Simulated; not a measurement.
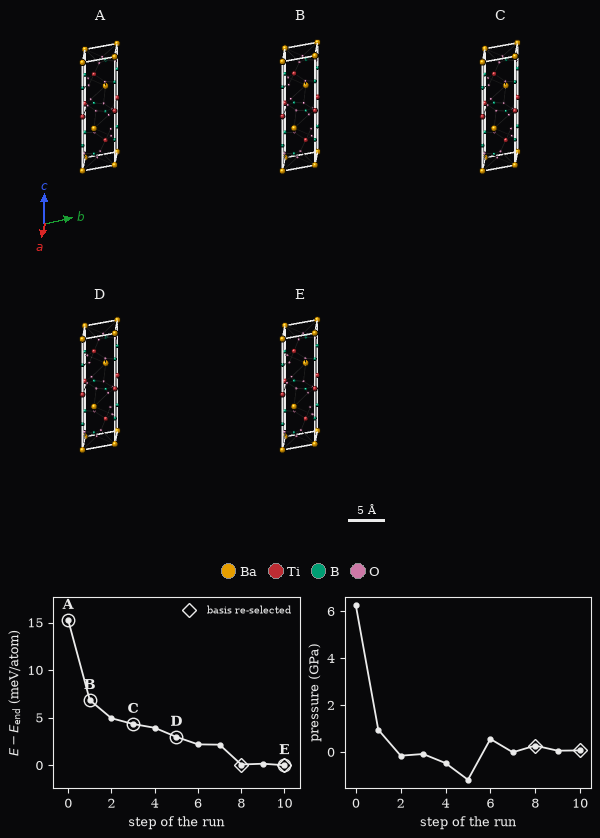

Frames of a relaxation of crystalline BaTiB2O6 (built on the database type) (coarse preliminary run), marked on the history of the run. A ball-and-stick model of the conventional cell (3 times the calculation's cell), seen from a free direction. Lengths and directions refer to the drawn axes.

Case: structure reported for this formula (R-3, No. 148).

Method: DFT PBE, scalar-relativistic, plane waves, PAW. (plane-wave cutoff 420 eV; k-point mesh 6 × 6 × 6; occupations gaussian; smearing width 0.1 eV; no spin polarisation; cell and atoms relaxed; force threshold 0.04 eV/Å; at most 70 steps)

> What happens along the run?

Over 8 accepted moves (10 points after the start) the energy falls by 15.3 meV per atom. The largest force component goes from 0.5 to 0.011 eV/Å. The pressure goes from 6.24 to 0.07 GPa. The SCF was repeated twice at an unchanged geometry on a basis and grid sized afresh for the cell, which shifted the energy by 2.1 meV per atom at most. The largest moves relative to the cell, 0.13 Å, are those of O atoms. By element the largest moves are O 0.13 Å, B 0.03 Å. Ba and Ti stay in place. The drawn cell changes as follows: a 5.021 → 5.055 Å (+0.7 %), b 5.020 → 5.055 Å (+0.7 %), c 16.384 → 16.799 Å (+2.5 %); the volume changes by +4.0 %. Among the contacts that change: Ba–O 3.097 → 3.247 Å, Ba–O 2.847 → 2.789 Å, O–Ti 1.922 → 1.969 Å, B–O 1.370 → 1.380 Å. Among the angles between lasting bonds that change: Ba–O–B 97.8° → 102.7°, Ba–O–B 87.1° → 83.1°, Ba–O–Ti 102.5° → 98.7°. The space group stays R-3 (No. 148). Energy changes below include the shifts from bases selected anew. From step 0 to 1: B atoms move most (0.03 Å), volume +3.7 %, energy −8.4 meV per atom. From step 1 to 3: B atoms move most (0.03 Å), volume −0.4 %, energy −2.5 meV per atom. From step 3 to 5: O atoms move most (0.10 Å), volume +1.0 %, energy −1.4 meV per atom. From step 5 to 10: volume −0.4 %, energy −3.0 meV per atom.

The PBE cell relaxation behind this (10 atoms in its input) took 2.5 min of wall time on one thread of Intel Xeon Platinum 8375C (Ice Lake), with a peak memory of 0.6 GiB. The command was `dft run input.yaml --threads 1 --pin off --max-ram 2560MiB --backend cpu --events-out ev --progress --plain --runs-dir out`. The host was shared with other jobs. The program was a development build.
